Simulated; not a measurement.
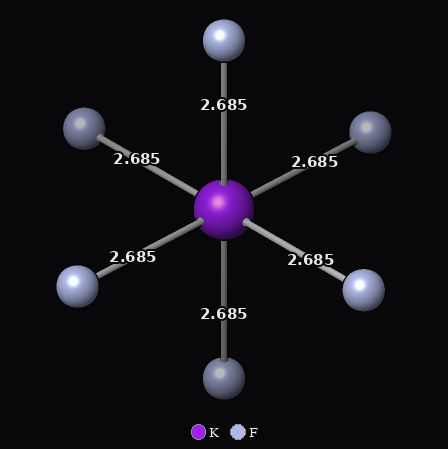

The surroundings of site K1 (at 0.000, 0.000, 0.000) in KF (Fm-3m), with bond lengths in Å.

Origin of the cell: the end point of a relaxation with DFT, HSE06, plane waves, PAW.

```xyz
8
Lattice="5.3694 0.0000 0.0000 0.0000 5.3694 0.0000 0.0000 0.0000 5.3694" Properties=species:S:1:pos:R:3 pbc="T T T"
K     0.0000    0.0000    0.0000
F     2.6847    0.0000    0.0000
K     0.0000    2.6847    2.6847
F     2.6847    2.6847    2.6847
K     2.6847    0.0000    2.6847
F     0.0000    0.0000    2.6847
K     2.6847    2.6847    0.0000
F     0.0000    2.6847    0.0000
```

Bond valence s = exp((R0 − d)/b), R0 fitted to published crystal structures with b = 0.37 Å; R0 in Å: K+–F 1.971.

> Calculate the bond-valence sum of K1 from the bonds drawn.

6 × 0.145 = 0.87 v.u., against a formal valence of 1: underbonded (bonds long for this ion) by 0.13.

> And over the whole structure?

```tsv
site	x, y, z	formal valence	bond-valence sum	difference
K1	0.000, 0.000, 0.000	+1	0.88	-0.12
F1	0.500, 0.000, 0.000	−1	0.88	-0.12
```

These sums include all anions within 5 Å. The global instability index (root mean square of the differences over all atoms) is 0.12 v.u.: moderate strain, common in real structures.

The HSE06 relaxation behind this (2 atoms in its input) took 33 s of wall time on one NVIDIA H100 GPU, with 2 threads of AMD EPYC 7R13 (Zen 3). The host was shared with other jobs. The program was a development build.
